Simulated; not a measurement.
**Geometry relaxation of BC₃₀ (part 4 of 4)**

Continued. System: BC₃₀ (defect cell, 31 atoms in the cell). Method: DFT PBE+D3(BJ), scalar-relativistic, plane waves, PAW, spin-polarised; cutoff 420 eV, 2×2×2 k-mesh, Gaussian smearing of 0.02 eV, collinear spins. The structure derives from a Materials Project entry. It belongs to a series of runs on one base structure; here: B on a C site beside a C vacancy, charge +0, atoms relaxed.

### Trajectory as extended XYZ, continued
```
31
Lattice="5.6710 0.0000 -3.4027 -2.8677 -4.9298 -3.3595 -2.8677 4.9298 -3.3595" Properties=species:S:1:pos:R:3:forces:R:3 step=4 energy=-7682.17422
B     0.6066    2.3203   -3.3693    0.0185   0.0320   0.0031
C    -0.0583   -1.2617   -6.7468    0.1175   0.0759  -0.0034
C     2.0990    0.0114   -6.7622    0.0008   0.0403   0.0116
C     0.7389    0.0039   -3.3683    0.0336   0.0016   0.1509
C    -1.4658    1.2767   -3.3670   -0.0140   0.0291  -0.1533
C     2.8664    1.2286   -3.3844    0.0595  -0.0132   0.0113
C     2.1038   -2.4491   -6.7588    0.0114   0.0121   0.0025
C     0.6962   -2.4528   -3.3800    0.0359   0.0208  -0.0129
C    -1.4313   -1.2094   -3.3676   -0.0019  -0.0033   0.0001
C     2.8293   -1.2432   -3.3916   -0.0380   0.0134  -0.0211
C     4.9624    0.0052   -3.3984   -0.0291  -0.0493   0.0007
C    -2.1954   -0.0279   -6.7352    0.0063   0.1399  -0.0025
C    -1.4369   -3.6790   -3.3659    0.0018   0.0148   0.0037
C    -0.0561    1.2098   -6.7525   -0.0178  -0.0264  -0.0018
C     2.0800    2.4635   -6.7619    0.0305  -0.0283   0.0198
C    -1.4688    3.7316   -3.3631   -0.0459   0.0472  -0.0097
C    -0.7497   -2.5152   -6.7408   -0.0204  -0.1919  -0.0453
C     1.3814   -1.2297   -6.7564   -0.0302  -0.0314  -0.0023
C    -2.1227    0.0389   -3.3656   -0.0097   0.0061   0.0072
C     2.1289    0.0024   -3.3824    0.0136  -0.0453  -0.0530
C     1.4008   -3.6902   -6.7539    0.0254   0.0034   0.0142
C    -2.1382   -2.4339   -3.3664    0.0118   0.0213  -0.0018
C    -0.7549    2.4590   -6.7492   -0.0213  -0.0164   0.0106
C    -0.0045   -1.1840   -3.3732    0.0106  -0.0046  -0.0097
C     1.3842    3.7047   -6.7593   -0.0081  -0.0107   0.0017
C    -5.0280    0.0215   -6.7214   -0.0070   0.0212  -0.0148
C    -0.7687   -0.0245   -6.7455    0.0787   0.1339   0.0021
C    -2.8875    1.2350   -6.7339   -0.0102  -0.0429  -0.0022
C     1.3750    1.2292   -6.7606   -0.0024  -0.0269  -0.0046
C    -2.1620    2.4798   -3.3622   -0.0465  -0.0080   0.0554
C    -2.9352   -1.2534   -6.7283   -0.1535  -0.1146   0.0434
31
Lattice="5.6710 0.0000 -3.4027 -2.8677 -4.9298 -3.3595 -2.8677 4.9298 -3.3595" Properties=species:S:1:pos:R:3:forces:R:3 step=5 energy=-7682.19578
B     0.6003    2.3095   -3.3683    0.0560   0.0951  -0.0115
C    -0.0593   -1.2624   -6.7491    0.1320   0.0844   0.0212
C     2.0990    0.0116   -6.7663    0.0267   0.0234   0.0029
C     0.7412    0.0040   -3.3258    0.1062   0.1075   0.3609
C    -1.4668    1.2787   -3.4098    0.0420   0.1371  -0.3576
C     2.8664    1.2297   -3.3801    0.0321   0.0099   0.0621
C     2.1042   -2.4486   -6.7604    0.0076   0.0148  -0.0049
C     0.6964   -2.4526   -3.3761    0.0153   0.0366  -0.0055
C    -1.4308   -1.2085   -3.3678    0.0238   0.0399  -0.0036
C     2.8301   -1.2429   -3.3879   -0.0270   0.0626  -0.0519
C     4.9627    0.0059   -3.3981   -0.0391  -0.0694   0.0008
C    -2.1955   -0.0292   -6.7344    0.0030   0.1576  -0.0155
C    -1.4366   -3.6784   -3.3641    0.0028   0.0103   0.0130
C    -0.0559    1.2100   -6.7523   -0.0258  -0.0172  -0.0074
C     2.0798    2.4643   -6.7646    0.0683   0.0133   0.0593
C    -1.4678    3.7320   -3.3672   -0.0236   0.0462  -0.0662
C    -0.7520   -2.5149   -6.7437   -0.0177  -0.2472  -0.1715
C     1.3811   -1.2298   -6.7565   -0.0438  -0.0161  -0.0159
C    -2.1220    0.0398   -3.3827   -0.1338   0.0213   0.0406
C     2.1305    0.0025   -3.3675   -0.0126  -0.1906  -0.1353
C     1.4009   -3.6898   -6.7532    0.0387   0.0439   0.0286
C    -2.1378   -2.4332   -3.3664    0.0034   0.0069  -0.0006
C    -0.7546    2.4596   -6.7455   -0.0207  -0.0385   0.0187
C    -0.0041   -1.1829   -3.3568    0.0846  -0.1106  -0.0363
C     1.3846    3.7055   -6.7587   -0.0372  -0.0715   0.0016
C    -5.0277    0.0219   -6.7222    0.0278   0.0424  -0.0283
C    -0.7685   -0.0243   -6.7457    0.0756   0.1300  -0.0044
C    -2.8875    1.2348   -6.7346    0.0154  -0.0532   0.0108
C     1.3753    1.2297   -6.7631   -0.0170  -0.0353  -0.0240
C    -2.1626    2.4811   -3.3767   -0.1653  -0.0969   0.1391
C    -2.9338   -1.2553   -6.7263   -0.1977  -0.1365   0.1808
31
Lattice="5.6710 0.0000 -3.4027 -2.8677 -4.9298 -3.3595 -2.8677 4.9298 -3.3595" Properties=species:S:1:pos:R:3:forces:R:3 step=7 energy=-7682.24519
B     0.5980    2.3076   -3.3667   -0.0132  -0.0656  -0.0392
C    -0.0567   -1.2643   -6.7901   -0.0374   0.0082  -0.0087
C     2.1000    0.0122   -6.8114    0.0156   0.0008   0.0031
C     0.7494    0.0105   -3.1938   -0.0265   0.0061  -0.1138
C    -1.4638    1.2891   -3.5374    0.0237  -0.0124   0.1323
C     2.8687    1.2256   -3.3907   -0.0078  -0.0244  -0.0415
C     2.1074   -2.4470   -6.7861    0.0034  -0.0329   0.0151
C     0.6967   -2.4515   -3.3370   -0.0102   0.0138  -0.0045
C    -1.4254   -1.1998   -3.3673    0.0019   0.0055   0.0026
C     2.8287   -1.2472   -3.3786    0.0034  -0.0079   0.0313
C     4.9608    0.0029   -3.3924    0.0135   0.0225  -0.0014
C    -2.1985   -0.0277   -6.7033    0.0260  -0.0295   0.0124
C    -1.4369   -3.6744   -3.3353   -0.0263  -0.0064  -0.0166
C    -0.0577    1.2078   -6.7602    0.0131   0.0158   0.0070
C     2.0769    2.4611   -6.7690   -0.0108  -0.0005  -0.0340
C    -1.4727    3.7324   -3.3502   -0.0257  -0.0219   0.0292
C    -0.7512   -2.5240   -6.8111   -0.0326   0.0512   0.1300
C     1.3817   -1.2304   -6.7946    0.0003   0.0145  -0.0056
C    -2.1221    0.0464   -3.4455    0.0392  -0.0103   0.0232
C     2.1336   -0.0051   -3.3323   -0.0413   0.0818   0.0161
C     1.4046   -3.6892   -6.7618    0.0017  -0.0116  -0.0198
C    -2.1345   -2.4277   -3.3652   -0.0063  -0.0090   0.0011
C    -0.7558    2.4560   -6.7245    0.0241  -0.0147   0.0043
C     0.0021   -1.1807   -3.2935   -0.0311   0.0335  -0.0199
C     1.3814    3.6999   -6.7545    0.0168   0.0283  -0.0012
C    -5.0291    0.0254   -6.7059   -0.0194  -0.0054   0.0213
C    -0.7688   -0.0245   -6.7539   -0.0341  -0.0620  -0.0001
C    -2.8881    1.2350   -6.7023    0.0120   0.0106   0.0001
C     1.3728    1.2268   -6.7915   -0.0235   0.0080  -0.0061
C    -2.1704    2.4801   -3.4039    0.0886   0.0016  -0.0152
C    -2.9420   -1.2579   -6.6619    0.0626   0.0126  -0.1013
31
Lattice="5.6710 0.0000 -3.4027 -2.8677 -4.9298 -3.3595 -2.8677 4.9298 -3.3595" Properties=species:S:1:pos:R:3:forces:R:3 step=9 energy=-7682.25109
B     0.5961    2.3049   -3.3685    0.0202   0.0030  -0.0297
C    -0.0578   -1.2639   -6.7787    0.0065   0.0007   0.0037
C     2.1005    0.0124   -6.7983    0.0030  -0.0023  -0.0049
C     0.7470    0.0103   -3.2200    0.0011   0.0041   0.0023
C    -1.4623    1.2874   -3.5112    0.0092   0.0007   0.0074
C     2.8678    1.2264   -3.3885    0.0030   0.0002   0.0014
C     2.1066   -2.4476   -6.7786   -0.0016   0.0020   0.0000
C     0.6967   -2.4512   -3.3483    0.0006   0.0010   0.0002
C    -1.4264   -1.2015   -3.3670   -0.0016   0.0028  -0.0011
C     2.8289   -1.2459   -3.3814   -0.0004   0.0012   0.0001
C     4.9612    0.0037   -3.3935   -0.0016   0.0002  -0.0001
C    -2.1976   -0.0283   -6.7132    0.0009   0.0083   0.0010
C    -1.4370   -3.6752   -3.3436    0.0026   0.0006   0.0024
C    -0.0571    1.2083   -6.7580    0.0000   0.0012  -0.0002
C     2.0780    2.4619   -6.7669    0.0013   0.0019   0.0012
C    -1.4717    3.7324   -3.3545   -0.0071   0.0008  -0.0071
C    -0.7528   -2.5223   -6.7920   -0.0018  -0.0127   0.0049
C     1.3814   -1.2300   -6.7836    0.0002   0.0006  -0.0024
C    -2.1212    0.0455   -3.4290   -0.0103  -0.0005   0.0024
C     2.1320   -0.0030   -3.3420    0.0007  -0.0023  -0.0007
C     1.4036   -3.6892   -6.7601   -0.0007  -0.0007  -0.0014
C    -2.1353   -2.4289   -3.3652   -0.0001  -0.0007  -0.0001
C    -0.7552    2.4566   -6.7296    0.0010  -0.0021  -0.0010
C     0.0009   -1.1808   -3.3096    0.0006  -0.0065   0.0032
C     1.3823    3.7013   -6.7553   -0.0019  -0.0049  -0.0004
C    -5.0289    0.0248   -6.7092   -0.0002  -0.0001  -0.0009
C    -0.7689   -0.0248   -6.7521    0.0025   0.0055  -0.0020
C    -2.8876    1.2350   -6.7121   -0.0009   0.0000  -0.0009
C     1.3733    1.2275   -6.7842   -0.0027   0.0009   0.0015
C    -2.1677    2.4799   -3.3955   -0.0085  -0.0016  -0.0023
C    -2.9399   -1.2581   -6.6822   -0.0140  -0.0015   0.0235
31
Lattice="5.6710 0.0000 -3.4027 -2.8677 -4.9298 -3.3595 -2.8677 4.9298 -3.3595" Properties=species:S:1:pos:R:3:forces:R:3 step=10 energy=-7682.25118
B     0.5970    2.3054   -3.3721   -0.0100   0.0095   0.0042
C    -0.0576   -1.2638   -6.7789    0.0011   0.0018  -0.0012
C     2.1005    0.0124   -6.7989    0.0005   0.0000  -0.0002
C     0.7470    0.0103   -3.2195    0.0008  -0.0006  -0.0025
C    -1.4621    1.2874   -3.5110    0.0039   0.0011   0.0016
C     2.8679    1.2262   -3.3892    0.0004  -0.0018   0.0009
C     2.1066   -2.4476   -6.7788   -0.0001   0.0009   0.0001
C     0.6967   -2.4512   -3.3475    0.0005   0.0003   0.0007
C    -1.4264   -1.2015   -3.3665   -0.0001   0.0008  -0.0002
C     2.8289   -1.2460   -3.3816   -0.0005  -0.0002   0.0003
C     4.9611    0.0036   -3.3937   -0.0001   0.0005   0.0001
C    -2.1977   -0.0281   -6.7120    0.0000   0.0000   0.0003
C    -1.4371   -3.6752   -3.3427    0.0013   0.0001  -0.0004
C    -0.0571    1.2083   -6.7580   -0.0003  -0.0007  -0.0001
C     2.0779    2.4618   -6.7671    0.0007   0.0001  -0.0002
C    -1.4720    3.7323   -3.3542    0.0011  -0.0020   0.0007
C    -0.7523   -2.5225   -6.7931    0.0027  -0.0025  -0.0028
C     1.3815   -1.2300   -6.7841    0.0003   0.0004  -0.0001
C    -2.1213    0.0455   -3.4289   -0.0014   0.0004   0.0007
C     2.1320   -0.0031   -3.3423   -0.0003   0.0009   0.0009
C     1.4037   -3.6893   -6.7605   -0.0001  -0.0006   0.0001
C    -2.1354   -2.4289   -3.3649   -0.0001   0.0000   0.0001
C    -0.7552    2.4566   -6.7295   -0.0004   0.0001  -0.0002
C     0.0008   -1.1809   -3.3086   -0.0001  -0.0008  -0.0008
C     1.3821    3.7011   -6.7556   -0.0001  -0.0007   0.0000
C    -5.0291    0.0248   -6.7088    0.0000   0.0002   0.0000
C    -0.7689   -0.0248   -6.7520    0.0012   0.0005   0.0003
C    -2.8877    1.2351   -6.7111   -0.0008   0.0006   0.0005
C     1.3732    1.2275   -6.7845   -0.0002  -0.0004  -0.0003
C    -2.1679    2.4798   -3.3957   -0.0007  -0.0016   0.0002
C    -2.9402   -1.2579   -6.6805    0.0006  -0.0062  -0.0029
```

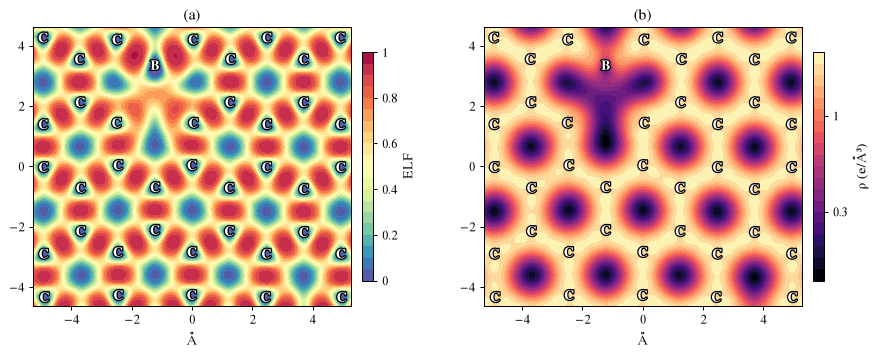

Fig. 1: (a) ELF; (b) valence charge density (pseudo) on the (111) plane of the calculation cell. The section cuts through B and C sites. C–C (1.39 Å): ρ at the midpoint is about 2.1 e/Å³, a local maximum along the line; the ELF peaks at about 0.95 between the atoms, which marks a covalent bond. B–C (1.52 Å): the density is about 1.5 e/Å³ at the midpoint; the ELF peaks at about 0.95 between the atoms, which marks a shared electron pair. C–C (1.43 Å): the density is about 2 e/Å³ at the midpoint; the ELF peaks at about 0.95 between the atoms (a shared electron pair). Away from the nuclei the density in this plane falls to 0.13 e/Å³ at its lowest. Core electrons are frozen (PAW), so the fields are smoothed inside the atomic spheres.

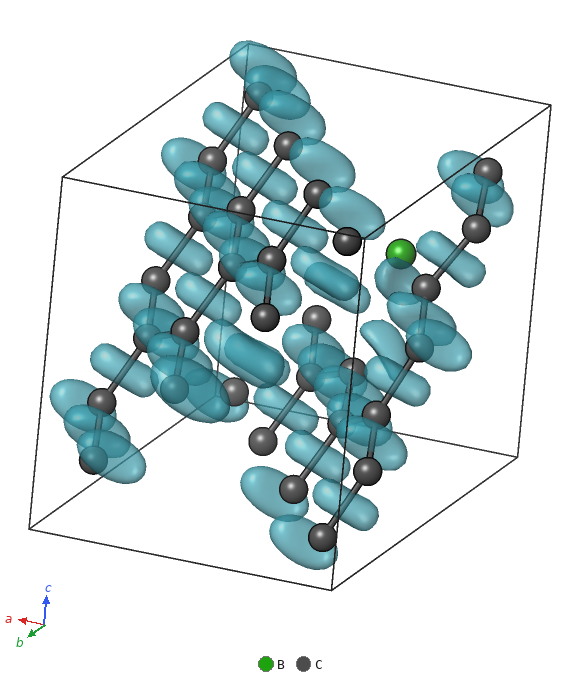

Fig. 2: Isosurface of the ELF at 0.8 (cyan), seen at an oblique angle. Only the valence region is drawn (cores and ρ < 0.01 e/Å³ removed). Sticks mark near contacts. The outline is the calculation cell. Along the contacts the grid gives the following. B–C (1.52 Å): the ELF peaks at about 0.95 between the atoms (a covalent bond).

Time and hardware: a run of the PBE+D3(BJ) relaxation behind this (31 atoms in its input) needed 1.9 min (wall time) on 4 threads of Arm Neoverse V2, with a peak memory of 0.82 GiB. Command: `dft run input.yaml --threads 4 --pin off --max-ram 8192MiB --backend cpu --events-out ev --progress --plain --runs-dir out`. The host was shared, so the time is rough. The program was a development build.
